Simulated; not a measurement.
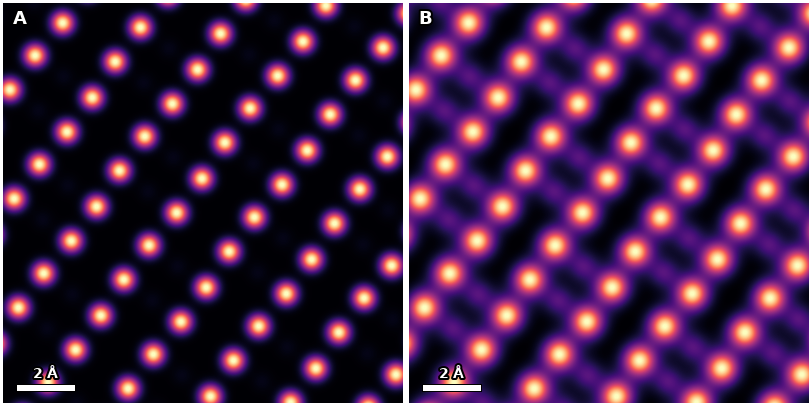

Two simulated images of the same area of Mo2N (I4_1/amd, No. 141) along [111], with a probe of 0.63 Å. One is incoherent Z contrast (Z^1.8 per atom), the other the projected potential of neutral atoms blurred by the probe (iDPC-like, thin sample). Brightness is counted from the darkest point of the image. Model: the end point of a relaxation with the program, DFT PBEsol, scalar-relativistic, plane waves, PAW.

**Which panel is which, and how can one tell?**

A is the Z-contrast image and B the potential image. The columns of 1 N per repeat reach about 4 % of the brightest peak (1 Mo) in A but about 27 % in B, mainly since the potential grows much more slowly with atomic number. The N columns show clearly in B alone.

Cost: the PBEsol cell relaxation behind this (6 atoms in its input) needed 1.8 min on one thread (processor not recorded). The program was a development build.
